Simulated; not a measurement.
System: SiO₂, space group P4_2/mnm (No. 136).

Input of the run:
```
crystal:
  lattice:
    - [4.1946331548, 0.0, 0.0]
    - [0.0, 4.1946331548, 0.0]
    - [0.0, 0.0, 2.6784528709]
  atoms:
    - { symbol: Si, position: [0.0, 0.0, 0.0] }
    - { symbol: Si, position: [0.5, 0.5, 0.5] }
    - { symbol: O, position: [0.3060615391, 0.3060615391, 0.0] }
    - { symbol: O, position: [0.1939384609, 0.8060615391, 0.5] }
    - { symbol: O, position: [0.6939384609, 0.6939384609, 0.0] }
    - { symbol: O, position: [0.8060615391, 0.1939384609, 0.5] }
kpoints:
  mp_grid: { grid: [6, 6, 8] }
hamiltonian:
  xc: pbesol
scf:
  occupations: { method: fixed }
phonons:
  method: dfpt
  dielectric: true
  qpoints: [[0, 0, 0]]
  rigid_motions: translations
```

Command:
```bash
dft run input.yaml --threads 2 --pin off --max-ram 18432MiB --backend cpu --events-out ev --progress --plain --runs-dir out
```

Computed with an electronic-structure code: perturbation theory at the zone centre of a relaxed insulator, optical modes (intensities summed over a level), dielectric tensors and Born charges, a negative frequency is imaginary, spin-unpolarised plane waves. Level: PBEsol.

periodic directions 3; potentials PAW; wave cutoff 420 eV; k mesh 6×6×8.

Describe the result: the infrared spectrum of the zone-centre phonons.

The strongest infrared line is at 448.0 cm⁻¹, followed by 644.2 (84 % of it), 808.8 (41 % of it) and 560.7 (14 % of it).

```csv
frequency (cm⁻¹),degeneracy,infrared ((debye/Å)²/amu)
216.3,1,0
374.9,1,0
448.0,2,61.2
560.7,2,8.66
571.2,2,0
575.1,1,0
644.2,1,51.4
736.6,1,0
740.8,1,0
808.8,2,24.8
924.5,1,0
```

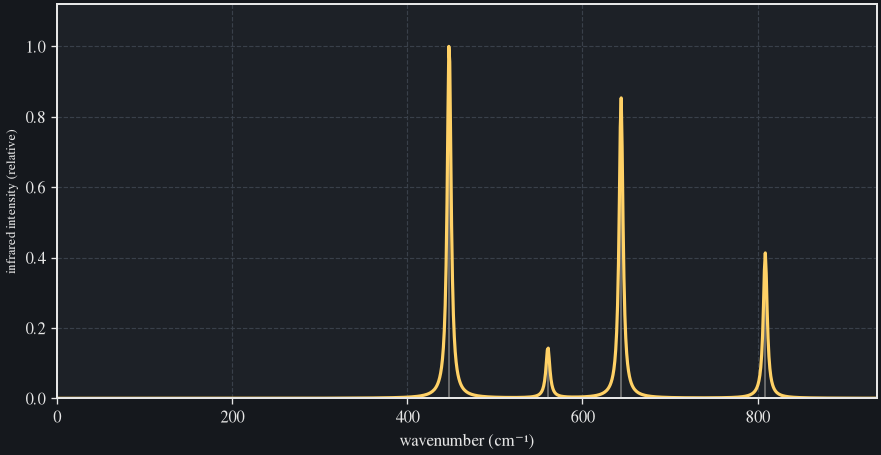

Lines are broadened by Lorentzians of 5.3 cm⁻¹ full width; the spectrum is scaled to its strongest line. These are zero-field (TO) frequencies; inactive modes don't show.

The PBEsol phonon run behind this took 46 s (wall time) on 2 threads of AMD EPYC 7R13 (Zen 3), with a peak memory of 1 GiB. The host was shared with other jobs. The program was a development build.
